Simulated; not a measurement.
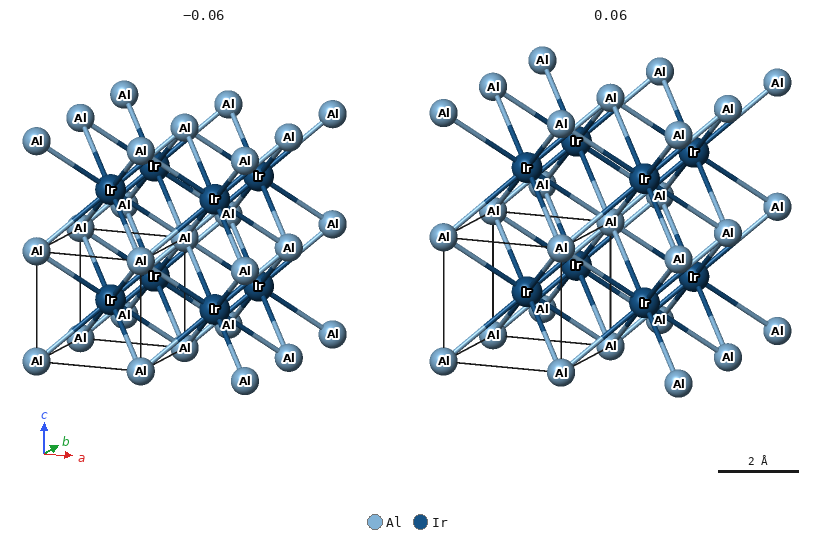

Solid AlIr (set up in Pm-3m), under equal strain along all axes (cell held, atoms fixed by symmetry), with energies (extrapolated to zero smearing) counted from the relaxed crystal, which is the row at zero. The picture shows the first and the last member. Style: ball-and-stick. Shown: the cell of the calculation, repeated 2 × 2 × 2 with one cell outlined, slightly off an axis.

Computed with an electronic-structure code: DFT PBE, scalar-relativistic, plane waves, PAW. Settings: plane-wave cutoff 420 eV; k-point mesh 14 × 14 × 14; occupations gaussian; smearing width 0.1 eV; no spin polarisation.

```
strain  energy (meV/atom)  a (Å)
 −0.06             396.77  2.835
 −0.04             163.75  2.895
 −0.02                  ?      ?
   0.0               0.00  3.016
  0.02              33.10  3.076
  0.04             123.19  3.136
  0.06             258.39  3.197
```

Q: One row is withheld. What does the calculation give there?

A: A parabola through three neighbouring rows (−0.06, −0.04, 0.0) gives, with Lagrange weights, (−0.3333)(396.77) + (1.0000)(163.75) + (0.3333)(0.00) = 31.51 meV/atom. The calculation gives 38.05 meV/atom (a = 2.955 Å). The estimate is 6.54 meV/atom too low. From the first member to the last: Al–Ir 2.455 → 2.768 Å.

The whole series:

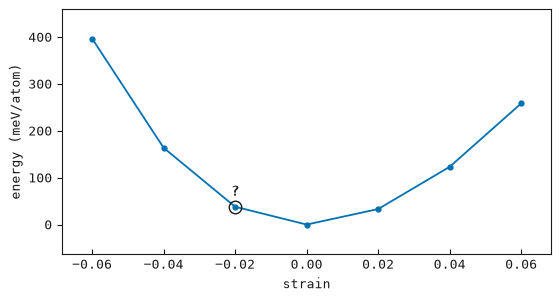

Run times: 7 of the runs behind this (PBE single point; inputs of 2 atoms) needed 1.2 to 2.6 s of wall time each (median 1.3 s), on one thread (processor not recorded). The program was a development build.
